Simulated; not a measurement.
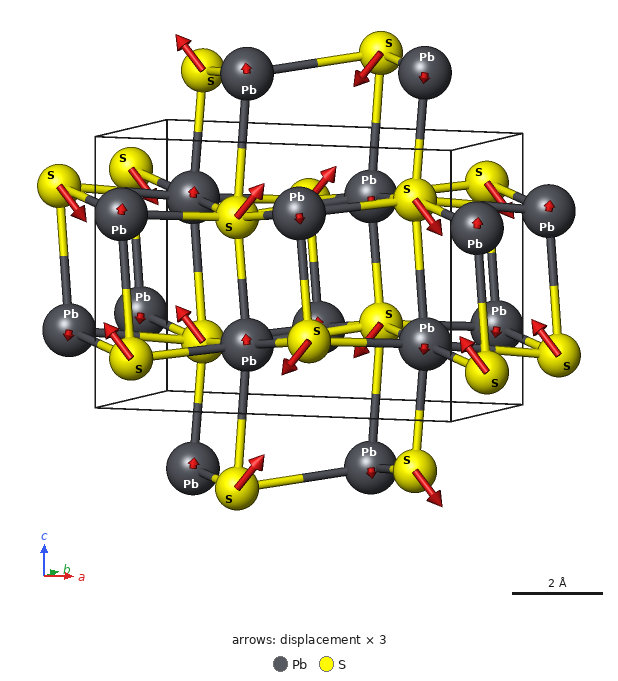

A relaxation of crystalline PbS (built on the database structure type). The starting structure is drawn; red arrows show the displacements (the part carried along by the change of the cell is left out), magnified 3 times.

A ball-and-stick model of the cell of the calculation, seen from a free direction.

Method: DFT, PBEsol, plane waves, PAW. Set-up: plane-wave cutoff 420 eV; k-point mesh 4 × 6 × 4; occupations fermi dirac; smearing width 0.03 eV; no spin polarisation; cell and atoms relaxed; force threshold 0.01 eV/Å; at most 120 steps.

Atoms of which element are displaced furthest, and by how much?

Sulfur: up to 0.35 Å, against 0.09 Å for lead.

What happened in the run?

The largest moves relative to the cell, 0.35 Å, are those of S atoms. By element the largest moves are S 0.35 Å, Pb 0.09 Å. The drawn cell changes as follows: a 8.562 → 8.342 Å (−2.6 %), b 4.273 → 4.170 Å (−2.4 %), c 6.077 → 5.918 Å (−2.6 %); the volume changes by −7.4 %. Near-neighbour distances that change, for instance: Pb–S 3.233 → 2.959 Å, Pb–S 3.200 → 2.949 Å, Pb–S 2.864 → 2.959 Å, Pb–S 2.882 → 2.949 Å. Bond angles that change, for instance: Pb–S–Pb 96.9° → 90.0°, S–Pb–S 95.7° → 90.0°, Pb–S–Pb 95.7° → 90.0°. Within 0.06 Å the space group is Pnma at the start and Fm-3m at the end; at a tighter tolerance small leftover displacements or strains of the cell lower it. After 5 accepted moves (6 points after the start) the energy has fallen by 36.0 meV per atom. Largest force component: 0.12 eV/Å at the start, 0.00042 eV/Å at the end. The pressure goes from −3.29 to 0.00 GPa. At 1 point the geometry stayed and the basis and grid were re-selected for the new cell (energy shift of 0.2 meV per atom at most each time).

The PBEsol relaxation behind this (8 atoms in its input) took 28 s of wall time on 4 threads of Arm Neoverse V2, with a peak memory of 0.76 GiB. Command: `dft run input.yaml --threads 4 --pin off --max-ram 4608MiB --backend cpu --events-out ev --progress --plain --runs-dir out`. The host was shared, so the time is rough. The program was a development build.
